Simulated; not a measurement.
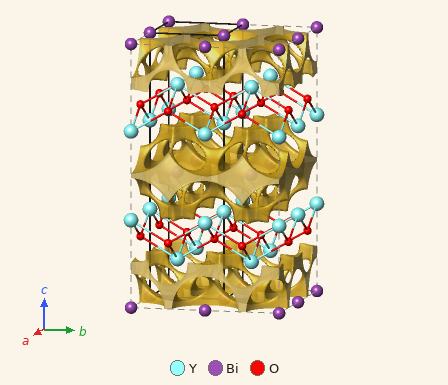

The yellow surface encloses the points that the centre of a probe sphere of radius 0.25 Å can occupy in Y2BiO2 (I4/mmm, No. 139), computed on a grid of about 0.11 Å (2×2×1 cells shown, view slightly off an axis; pale faces close the region where the box cuts it).

The atoms' radii are covalent radii (Cordero): Y 1.90 Å, Bi 1.48 Å, O 0.66 Å.

Source of the atomic positions: the geometry relaxed with the program, DFT r2SCAN, scalar-relativistic, plane waves, PAW.

```
Y Bi O
1.0
     3.86738    0.00000    0.00000
     0.00000    3.86738    0.00000
     0.00000    0.00000   13.49645
Y Bi O
4 2 4
Direct
  0.50000 0.50000 0.16853
  0.00000 0.00000 0.33147
  0.00000 0.00000 0.66853
  0.50000 0.50000 0.83147
  0.00000 0.00000 0.00000
  0.50000 0.50000 0.50000
  0.00000 0.50000 0.25000
  0.50000 0.00000 0.25000
  0.50000 0.00000 0.75000
  0.00000 0.50000 0.75000
```

Is the space open to the probe made of pockets or channels?

Where they connect, they form a two-dimensional network in layers parallel to (001).

What share of the cell can the probe's centre reach?

About 8.6 % of the volume (17 Å³ of 201.9 Å³).

Give the largest included and the largest free sphere.

The largest sphere that fits anywhere has a diameter of 1.25 Å; the largest that can travel through the crystal, about 1.0 Å.

How does the connectivity change as the probe shrinks?

Below a radius of about 0.50 Å the space forms a two-dimensional network in layers parallel to (001). These are grid estimates, good to about 0.05 Å.

The r2SCAN cell relaxation behind this (5 atoms in its input) needed 3.8 min on one thread (processor not recorded). The program was a development build.
